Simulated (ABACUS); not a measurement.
## Geometry relaxation of SiC (part 2 of 2)

SiC (F-43m, 2 atoms in the cell); Kohn-Sham DFT of a periodic cell, HLE16, SPMS ONCV 1.0 PBE, no spin polarisation (ABACUS 3.10.1); cutoff 1115.67 eV, 8×8×8 k-mesh, fermi-dirac of 0.05 eV. The structure derives from an entry of the Crystallography Open Database.

Geometry of the input (Å; fractional positions):
```
0.0000  2.1790  2.1790
2.1790  0.0000  2.1790
2.1790  2.1790  0.0000
Si 0.0000  0.0000  0.0000
C  0.7500  0.7500  0.7500
```

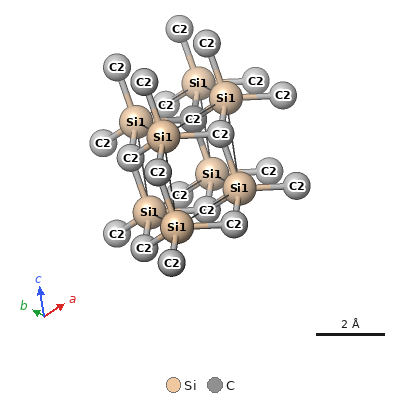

**Figure 1.** The geometry at step 2 of the log (ball-and-stick view of the cell of the calculation, seen slightly off an axis; neighbours outside the cell are drawn fainter; atoms are numbered from 1 in the order of the input).

What the program printed, continued
```
[... K-POINTS DIRECT COORDINATES: 8 rows ...]

 SETUP PLANE WAVES FOR WAVE FUNCTIONS
     energy cutoff for wavefunc (unit:Ry) = 82
              fft grid for wave functions = [ 32, 32, 32 ]
                    number of plane waves = 1837
                         number of sticks = 199

 PARALLEL PW FOR WAVE FUNCTIONS
     PROC   COLUMNS(POT)             PW
        1            199           1837
 --------------- sum -------------------
        1            199           1837

 SETUP NONLOCAL PSEUDOPOTENTIALS IN PLANE WAVE BASIS
 Si non-local projectors:
 projector 1 L=0
 projector 2 L=0
 projector 3 L=1
 projector 4 L=1
 projector 5 L=2
 projector 6 L=2
 C non-local projectors:
 projector 1 L=0
 projector 2 L=0
 projector 3 L=1
 projector 4 L=1
      TOTAL NUMBER OF NONLOCAL PROJECTORS = 26

 Init Non-Local PseudoPotential table :
 Init Non-Local-Pseudopotential done.

                                     npwx = 1476

 Make real space PAO into reciprocal space.
       max mesh points in Pseudopotential = 1001
     dq(describe PAO in reciprocal space) = 0.01
                                    max q = 1091

 number of pseudo atomic orbitals for Si is 2
WARNING: norm of atomic wavefunction # 2 of atomic type Si is 0.999847, renormalized

 number of pseudo atomic orbitals for C is 2
WARNING: norm of atomic wavefunction # 2 of atomic type C is 0.999989, renormalized

 -------------------------------------------
 SELF-CONSISTENT
 -------------------------------------------
                                 init_chg = atomic

 PW ALGORITHM --------------- ION=   1  ELEC=   1--------------------------------

 Density error is 0.691745316638
                          Error Threshold = 0.01
----------------------------------------------------------
     Energy           Rydberg                 eV
----------------------------------------------------------
 E_KohnSham     -21.9088328406       -298.0849631618
 E_Harris       -20.7813756220       -282.7451207380
 E_Fermi        0.5257854002         7.1536773683
----------------------------------------------------------

 PW ALGORITHM --------------- ION=   1  ELEC=   2--------------------------------

 Density error is 0.0657133954532
                          Error Threshold = 0.00864681645797
----------------------------------------------------------
     Energy           Rydberg                 eV
----------------------------------------------------------
 E_KohnSham     -22.0721322630       -300.3067657862
 E_Harris       -22.4819957807       -305.8832450294
 E_Fermi        0.7309551343         9.9451548090
----------------------------------------------------------

 PW ALGORITHM --------------- ION=   1  ELEC=   3--------------------------------

 Density error is 0.00211655336419
                          Error Threshold = 0.000821417443165
----------------------------------------------------------
     Energy           Rydberg                 eV
----------------------------------------------------------
 E_KohnSham     -22.0844891088       -300.4748892984
 E_Harris       -22.0537298848       -300.0563885860
 E_Fermi        0.7071422416         9.6211637820
----------------------------------------------------------

 PW ALGORITHM --------------- ION=   1  ELEC=   4--------------------------------

 Density error is 0.000150255918185
                          Error Threshold = 2.64569170524e-05
----------------------------------------------------------
     Energy           Rydberg                 eV
----------------------------------------------------------
 E_KohnSham     -22.0848733945       -300.4801177741
 E_Harris       -22.0667880671       -300.2340542716
 E_Fermi        0.7164390392         9.7476532032
----------------------------------------------------------

 PW ALGORITHM --------------- ION=   1  ELEC=   5--------------------------------

 Density error is 1.28504162344e-05
                          Error Threshold = 1.87819897732e-06
----------------------------------------------------------
     Energy           Rydberg                 eV
----------------------------------------------------------
 E_KohnSham     -22.0849164822       -300.4807040124
 E_Harris       -22.0895694558       -300.5440109656
 E_Fermi        0.7192846218         9.7863693396
----------------------------------------------------------

 PW ALGORITHM --------------- ION=   1  ELEC=   6--------------------------------

 Density error is 6.4665830886e-07
                          Error Threshold = 1.6063020293e-07
----------------------------------------------------------
     Energy           Rydberg                 eV
----------------------------------------------------------
 E_KohnSham     -22.0849211460       -300.4807674664
 E_Harris       -22.0837950412       -300.4654460244
 E_Fermi        0.7143235050         9.7188698837
----------------------------------------------------------

 PW ALGORITHM --------------- ION=   1  ELEC=   7--------------------------------

 Density error is 1.70413514713e-08
                          Error Threshold = 8.08322886074e-09
----------------------------------------------------------
     Energy           Rydberg                 eV
----------------------------------------------------------
 E_KohnSham     -22.0849213626       -300.4807704138
 E_Harris       -22.0851036259       -300.4832502334
 E_Fermi        0.7145085724         9.7213878546
----------------------------------------------------------

 PW ALGORITHM --------------- ION=   1  ELEC=   8--------------------------------

 Density error is 2.77738482821e-10
                          Error Threshold = 2.13016893392e-10
----------------------------------------------------------
     Energy           Rydberg                 eV
----------------------------------------------------------
 E_KohnSham     -22.0849213670       -300.4807704735
 E_KS(sigma->0) -22.0849213670       -300.4807704734
 E_Harris       -22.0848948043       -300.4804090690
 E_band         1.5232921039         20.7254523316
 E_one_elec     7.2336908075         98.4194125521
 E_Hartree      2.4519893383         33.3610264357
 E_xc           -9.5295745049        -129.6565127827
 E_Ewald        -22.2410270078       -302.6046966784
 E_entropy(-TS) -0.0000000000        -0.0000000002
 E_descf        0.0000000000         0.0000000000
 E_exx          0.0000000000         0.0000000000
 E_Fermi        0.7144827820         9.7210369586
----------------------------------------------------------

 charge density convergence is achieved
 final etot is -300.48077047 eV
 EFERMI = 9.7210369586 eV

 STATE ENERGY(eV) AND OCCUPATIONS    NSPIN == 1
 1/8 kpoint (Cartesian) = 0.0000 0.0000 0.0000 (1459 pws)
       1       -7.79257     0.00390625
       2        8.78519     0.00390625
       3        8.78519     0.00390625
       4        8.78519     0.00390625
       5        17.6275    8.26594e-72
       6        17.8373    1.24435e-73
       7        17.8373    1.24435e-73
       8        17.8373    1.24435e-73

 2/8 kpoint (Cartesian) = 0.030478 0.030478 0.030478 (1444 pws)
       1       -7.44866      0.0312500
       2        7.32195      0.0312500
       3        8.58901      0.0312500
       4        8.58901      0.0312500
       5        17.4070    5.43416e-69
       6        18.2060    6.24265e-76
       7        18.2060    6.24265e-76
       8        18.7645    8.80155e-81

 3/8 kpoint (Cartesian) = 0.060956 0.060956 0.060956 (1453 pws)
       1       -6.44072      0.0312500
       2        4.35542      0.0312500
       3        8.18535      0.0312500
       4        8.18535      0.0312500
       5        16.8736    2.33732e-64
       6        18.3105    7.71389e-77
       7        18.3105    7.71389e-77
       8        20.2005        0.00000

 4/8 kpoint (Cartesian) = 0.091433 0.091433 0.091433 (1459 pws)
       1       -4.89238      0.0312500
       2        1.34292      0.0312500
       3        7.85286      0.0312500
       4        7.85286      0.0312500
       5        16.4855    5.49310e-61
       6        17.6495    4.25348e-71
       7        17.6495    4.25348e-71
       8        20.6219        0.00000

 5/8 kpoint (Cartesian) = 0.12191 0.12191 0.12191 (1476 pws)
       1       -3.68159      0.0156250
       2      -0.390771      0.0156250
       3        7.73080      0.0156250
       4        7.73080      0.0156250
       5        16.3560    3.65452e-60
       6        17.3185    1.59760e-68
       7        17.3185    1.59760e-68
       8        20.5711        0.00000

 6/8 kpoint (Cartesian) = 0.0000 0.0000 0.060956 (1439 pws)
       1       -7.33405      0.0234375
       2        7.76454      0.0234375
       3        8.06915      0.0234375
       4        8.06915      0.0234375
       5        16.6472    1.62196e-62
       6        18.3567    2.29894e-77
       7        18.9743    9.93359e-83
       8        18.9743    9.93359e-83

[... levels at 2 further k points ...]

------------------------------------------------------------------------------------------
 TOTAL-FORCE (eV/Angstrom)
------------------------------------------------------------------------------------------
                       Si1         0.0000000000         0.0000000000         0.0000000000
                        C1         0.0000000000         0.0000000000         0.0000000000
------------------------------------------------------------------------------------------

----------------------------------------------------------------
 TOTAL-STRESS (KBAR)
----------------------------------------------------------------
        -0.1958018903         0.0000000000         0.0000000000
        -0.0000000000        -0.1958018903         0.0000000000
        -0.0000000000         0.0000000000        -0.1958018903
----------------------------------------------------------------
 TOTAL-PRESSURE: -0.195802 KBAR

 --------------------------------------------
 !FINAL_ETOT_IS -300.4807704734888603 eV
 --------------------------------------------
```

File opt.log
```
                Step[ FC]          Energy          fmax
BFGSLineSearch:    0[  0]     -299.968344       2.6653
BFGSLineSearch:    1[  2]     -300.474398       0.3330
BFGSLineSearch:    2[  3]     -300.480503       0.0628
BFGSLineSearch:    3[  4]     -300.480770       0.0011
```

Trajectory as extended XYZ (Å, eV, eV/Å), 4 frames, from step=0 to step=3
```
2
Lattice="0.0000 2.1790 2.1790 2.1790 0.0000 2.1790 2.1790 2.1790 0.0000" Properties=species:S:1:pos:R:3:forces:R:3 step=0 energy=-299.96834 pressure_GPa=-41.27
Si    0.0000    0.0000    0.0000    0.0000   0.0000   0.0000
C     3.2685    3.2685    3.2685    0.0000   0.0000   0.0000
2
Lattice="0.0000 2.0641 2.0641 2.0641 0.0000 2.0641 2.0641 2.0641 0.0000" Properties=species:S:1:pos:R:3:forces:R:3 step=1 energy=-300.47440 pressure_GPa=-6.07
Si    0.0000    0.0000    0.0000    0.0000   0.0000   0.0000
C     3.0961    3.0961    3.0961    0.0000   0.0000   0.0000
2
Lattice="0.0000 2.0482 2.0482 2.0482 0.0000 2.0482 2.0482 2.0482 0.0000" Properties=species:S:1:pos:R:3:forces:R:3 step=2 energy=-300.48050 pressure_GPa=1.17
Si    0.0000    0.0000    0.0000    0.0000   0.0000   0.0000
C     3.0722    3.0722    3.0722    0.0000   0.0000   0.0000
2
Lattice="0.0000 2.0507 2.0507 2.0507 0.0000 2.0507 2.0507 2.0507 0.0000" Properties=species:S:1:pos:R:3:forces:R:3 step=3 energy=-300.48077 pressure_GPa=-0.02
Si    0.0000    0.0000    0.0000    0.0000   0.0000   0.0000
C     3.0760    3.0760    3.0760    0.0000   0.0000   0.0000
```

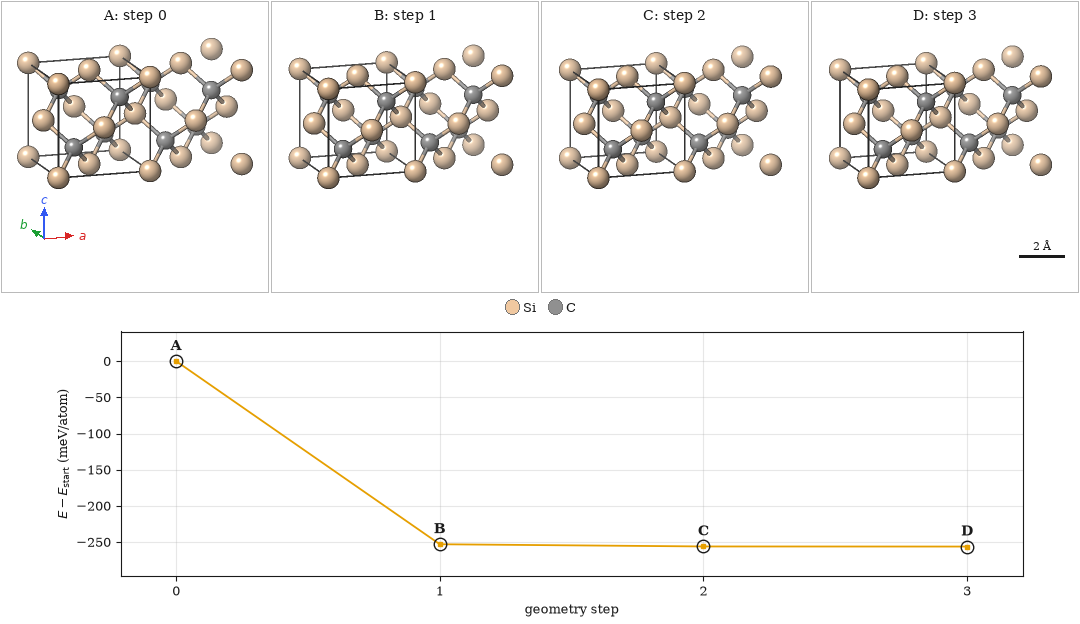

**Figure 2.** Frames of the relaxation (ball-and-stick view of the cell 4 times as large as that of the calculation, set on its symmetry axes, repeated 2 × 1 × 1, seen slightly off an axis) above the curves, on which the letters mark them (steps are counted from 0).

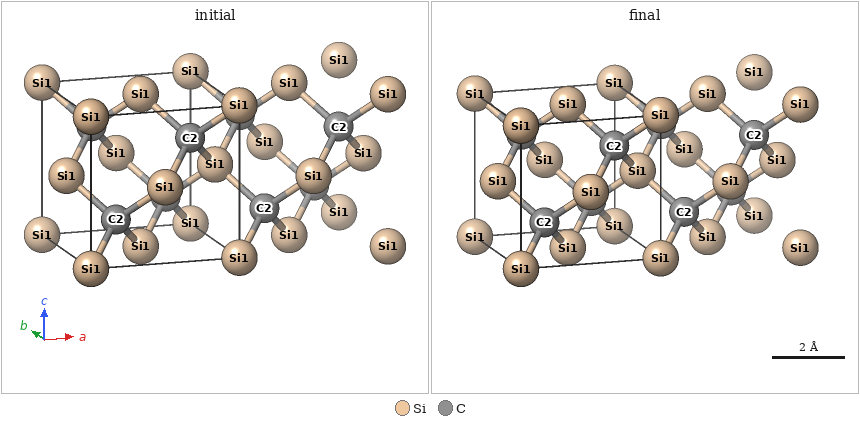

**Figure 3.** Before (left) and after (right) the relaxation, at one scale (ball-and-stick view of the cell 4 times as large as that of the calculation, set on its symmetry axes, repeated 2 × 1 × 1, seen slightly off an axis). Over 3 geometry steps the energy falls by 256 meV per atom. All forces vanish by symmetry, so only the cell relaxes. The pressure goes from −41.27 to −0.02 GPa. The atoms keep their places relative to the cell (all moves are under 0.005 Å). Cell: a = b = c 4.358 → 4.101 Å (−5.9 %). Volume −16.6 %. Among the contacts that change: Si1–C2 1.887 → 1.776 Å. The space group stays F-43m (No. 216). (Atoms are counted from 1 in the order of the input.)
